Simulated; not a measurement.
A periodic structure is given below.

```cif
data_structure
_symmetry_space_group_name_H-M 'P 1'
_symmetry_Int_Tables_number 1
_cell_length_a 4.0475
_cell_length_b 4.0475
_cell_length_c 4.0659
_cell_angle_alpha 90.000
_cell_angle_beta 90.000
_cell_angle_gamma 90.000
_cell_volume 66.61
loop_
_atom_site_label
_atom_site_type_symbol
_atom_site_fract_x
_atom_site_fract_y
_atom_site_fract_z
_atom_site_occupancy
Ba1 Ba 0.00000 0.00000 0.00000 1
Ti1 Ti 0.50000 0.50000 0.51800 1
O1 O 0.50000 0.50000 0.98400 1
O2 O 0.00000 0.50000 0.48500 1
O3 O 0.50000 0.00000 0.48500 1
```

Question: What crystal do these data define?

Answer: Formula: BaTiO$_{3}$. The structure has P4mm (No. 99) symmetry and a primitive tetragonal lattice. It has 5 atoms to the cell (1 Ba, 1 Ti, 3 O). The polyhedra are TiO6 octahedra; they share corners. Ba is surrounded by twelve O in a cuboctahedral arrangement at 2.83 to 2.91 Å. The coordination shell of Ti holds six O in a distorted octahedral arrangement at 1.89 to 2.17 Å. Each O atom is coordinated by four Ba and two Ti in a distorted octahedral arrangement (2.83 to 2.91 Å to Ba, 1.89 to 2.17 Å to Ti). The bonds build a three-dimensional framework.

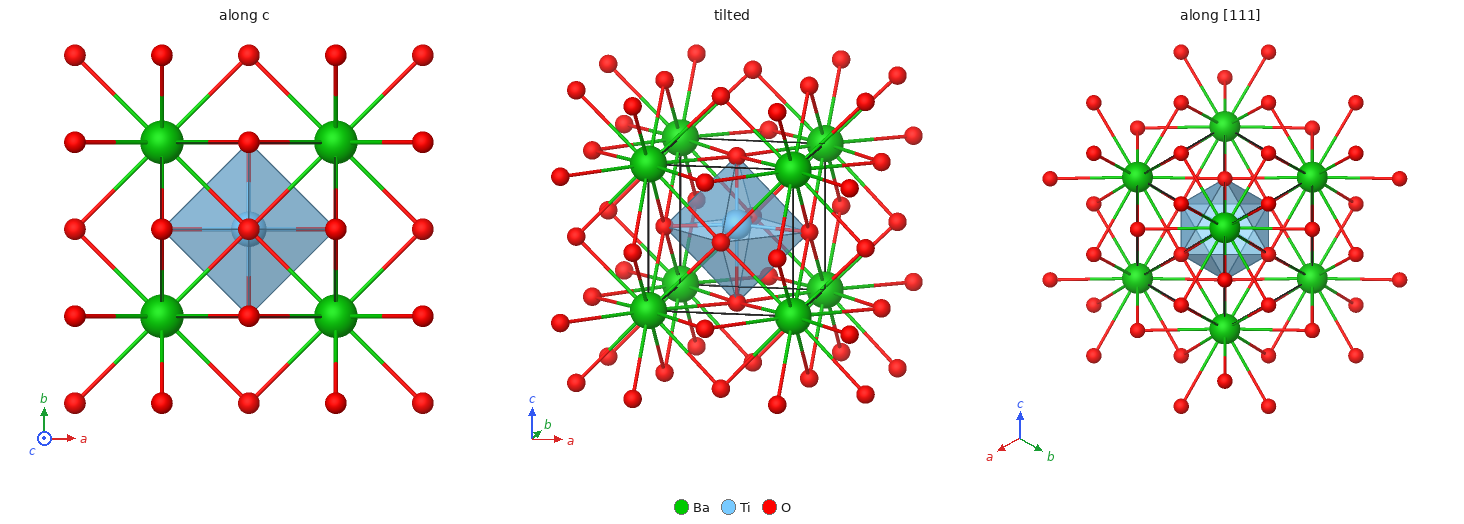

An orthographic polyhedral view of the structure, along the c axis, slightly off an axis and along [111]. The lines enclose the conventional unit cell; boundary atoms appear with their images. Some atoms of the next cells are drawn as well.

Note that this is a structure as deposited in the Crystallography Open Database, scaled to 103.6 % of the listed volume, and that it hasn't been relaxed. An electronic-structure calculation with the program was run on it.

The run behind this (10 atoms in its input) took 94 s on one thread (processor not recorded). The program was a development build.
